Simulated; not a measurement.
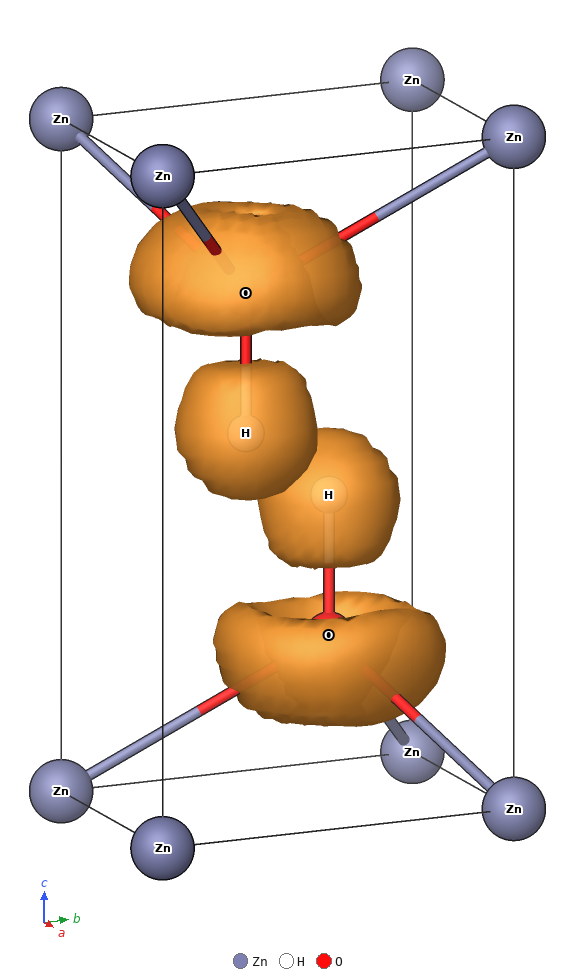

The picture shows: ZnH₂O₂. Isosurface of the ELF at 0.8 (orange), seen slightly off an axis. Core shells and regions of very low density are left out. Sticks mark near contacts.

Space group P-3m1; a cell that goes back to a database of computed crystals (as listed there, or changed since), not necessarily the ambient phase; started from the database structure prototype, which need not be the ambient phase; changed on purpose from its base cell (hydrostatic strain +1.8%).

Theory: DFT, HSE06, plane waves, PAW.

Core electrons are frozen (PAW), and the valence fields are smoothed inside the atomic spheres.

### Identify the bonds, lone pairs and shells in this picture.

The surface consists of two regions around hydrogen nuclei and two regions wrapped around O (the valence shell of each), counted in one cell of 5 atoms. Any copies at cell faces, edges or corners count once. Along the contacts the grid gives the following. O–H (0.97 Å): the ELF climbs to about 1 towards the hydrogen, as it does in any bond to H (an ordinary covalent bond to hydrogen). Zn–O (2.13 Å): the ELF peaks at about 0.85 in the valence shell of O, 0.6 Å from its nucleus, and is about 0.15 at the midpoint: no localised pair shows between them.

### Does the calculation make it a metal, or give it a gap?

It is gapped, with a Kohn–Sham gap of 4.4 eV at the computed k-points, an upper bound to the gap of this method.

Timing: a run of the HSE06 single point behind this (5 atoms in its input) took 46 s of wall time on 4 threads of Arm Neoverse N1, with a peak memory of 1.1 GiB. The command was `dft run input.yaml --threads 4 --pin off --max-ram 4608MiB --backend cpu --events-out ev --progress --plain --runs-dir out`. The host was shared, and the program was a development build.
